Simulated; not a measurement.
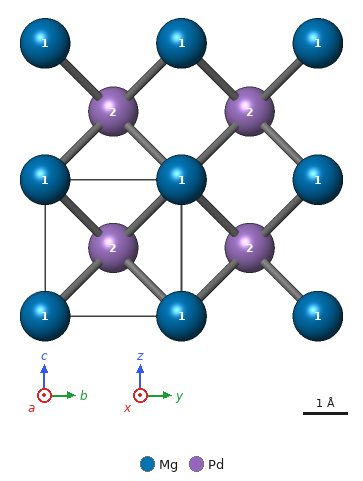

Crystalline MgPd (Pm-3m): the cell is strained in shear in the yz plane, with the atoms kept at their fractional coordinates. x, y and z are the Cartesian axes of the input. The picture shows the reference cell. The picture is a ball-and-stick view of the cell of the calculation, repeated 2 × 2 × 2 with one cell outlined, seen along the a axis.

Method: DFT PBEsol, scalar-relativistic, plane waves, PAW. Settings: plane-wave cutoff 420 eV; k-point mesh 16 × 16 × 16; occupations gaussian; smearing width 0.15 eV; no spin polarisation. Energies (free energies at the smearing named) are counted from the cell as listed in its source, which wasn't relaxed.

```
Mg Pd
1.0
     3.16000    0.00000    0.00000
     0.00000    3.16000    0.00000
     0.00000    0.00000    3.16000
Mg Pd
1 1
Direct
  0.00000 0.00000 0.00000
  0.50000 0.50000 0.50000
```

### What energies does the calculation give (the strain: −0.0200, −0.0150, −0.0100, −0.0050, 0.0000, 0.0025, 0.0050, 0.0075, 0.0100, 0.0125, 0.0150, 0.0175, 0.0200)?

```tsv
engineering shear strain	energy change (meV/atom)
−0.0200	1.25
−0.0150	0.71
−0.0100	0.32
−0.0050	0.08
0.0000	0.00
0.0025	0.02
0.0050	0.08
0.0075	0.18
0.0100	0.32
0.0125	0.49
0.0150	0.71
0.0175	0.96
0.0200	1.25
```

Points that are alike by symmetry were computed once.

Of the computed points the lowest is at the strain 0.00, 0.00 meV/atom. The unrelaxed reference is under a pressure of −1.7 GPa. The distortion takes the space group from Pm-3m to Cmmm. At the strain −0.02 the cell of the drawing goes α 90.0° → 91.1°.

Time and hardware: 9 of the runs behind this (PBEsol single point; inputs of 2 atoms) needed 6.7 to 14 s of wall time each (median 13 s), on one thread of Arm Neoverse V1 or Arm Neoverse V2. Launch command: `dft run input.yaml --threads 1 --pin off --max-ram 2560MiB --backend cpu --events-out ev --progress --plain --runs-dir out`. The hosts were shared with other jobs. The program was a development build.
